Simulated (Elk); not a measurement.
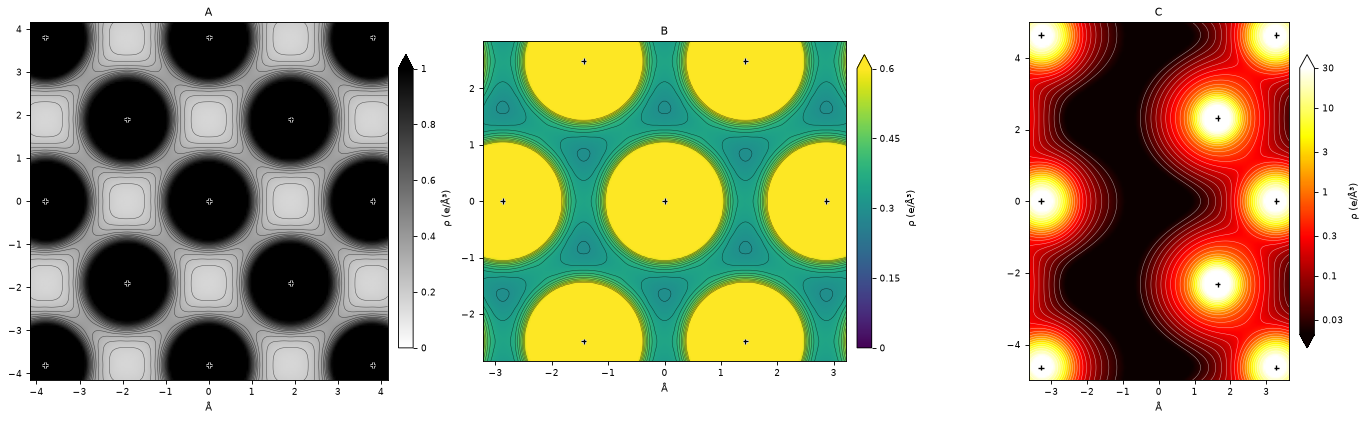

The electron density of 3 systems, each on a plane through atoms (crosses mark nuclei in the plane).

These are results of Elk 11.2.3 (patched build), DFT, PBE, all-electron APW+lo, Dirac cores, scalar-relativistic bands, not measurements.

System 1: Rh, the (001) plane of the conventional cell. Space group Fm-3m; computed without spin polarisation.

```
Rh
1.0
     3.80310    0.00000    0.00000
     0.00000    3.80310    0.00000
     0.00000    0.00000    3.80310
Rh
4
Direct
  0.00000 0.00000 0.00000
  0.50000 0.50000 0.00000
  0.50000 0.00000 0.50000
  0.00000 0.50000 0.50000
```

System 2: CdTe, the (011) plane of the conventional cell. Space group F-43m; a structure from a database of computed crystals, not necessarily the ambient phase.

System 3: W, the (111) plane of the conventional cell. Space group Fm-3m.

```
CELL_PARAMETERS angstrom
4.06000 0.00000 0.00000
0.00000 4.06000 0.00000
0.00000 0.00000 4.06000
ATOMIC_POSITIONS crystal
W 0.00000 0.00000 0.00000
W 0.50000 0.50000 0.00000
W 0.50000 0.00000 0.50000
W 0.00000 0.50000 0.50000
```

**Which map belongs to which system?**

Panel A is system 1, Rh: the plane holds Rh. Rh–Rh (2.69 Å): ρ is about 0.38 e/Å³ halfway. Panel B is system 3, W: the plane holds W. W–W (2.87 Å): ρ at the midpoint is about 0.35 e/Å³. Panel C is system 2, CdTe: the plane holds Cd and Te. Cd–Te (2.84 Å): ρ at the midpoint is about 0.33 e/Å³.

Cost: 3 timed runs behind this needed 48 s to 2.9 min of wall time each, on one thread of Arm Neoverse N1. Launch command: `OMP_NUM_THREADS=1 elk`. The hosts were shared, so the times are rough.
